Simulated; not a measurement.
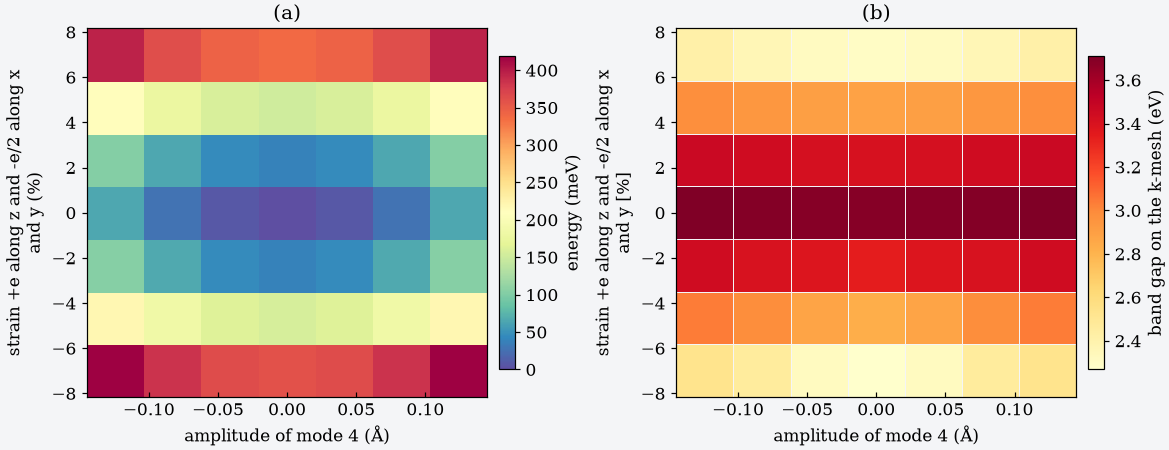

HfO2 (Fm-3m, No. 225; 3 atoms in the cell). 
- The energy is mapped over a normal mode and a strain (zone-centre modes of the 3-atom cell of this scan) (x, y and z along the cube axes).
- The first coordinate is: amplitude of mode 4 (238 cm⁻¹), largest displacement in the unstrained cell; the second: strain +e along z and -e/2 along x and y.
- Nothing is relaxed (the pattern is fixed in fractional coordinates).
- The scan uses a 7 × 7 grid; 28 points were computed and 21 follow by symmetry.
- Points are written as (first, second).
- All energies are given in meV per cell relative to the lowest grid point.
- Level of theory: DFT PBEsol, scalar-relativistic, plane waves, PAW. Settings: cutoff 520 eV, k-mesh 8×8×8, gaussian smearing 0.05 eV, no spin polarisation.

Panel (a) is the energy; panel (b) is the computed band gap on the k-mesh, in eV.

In the figure: one coloured cell a grid point.

Q: How does the band gap on the k-mesh vary over the map, and what is it at the lowest grid point?

A: It runs from 2.27 eV at (0.000 Å, −7.00 %) to 3.71 eV at (−0.124 Å, 0.00 %). At the lowest grid point, (0.000 Å, 0.00 %), it is 3.69 eV.

PAW datasets: the set soft_1.

Time and hardware: the run behind this (3 atoms in its input) took 7.8 min of wall time on one thread of Arm Neoverse N1. Command: `dft run input.yaml --threads 1 --pin off --max-ram 2048MiB --backend cpu --events-out ev --progress --plain --runs-dir out`. The host was shared with other jobs. The program was a development build.
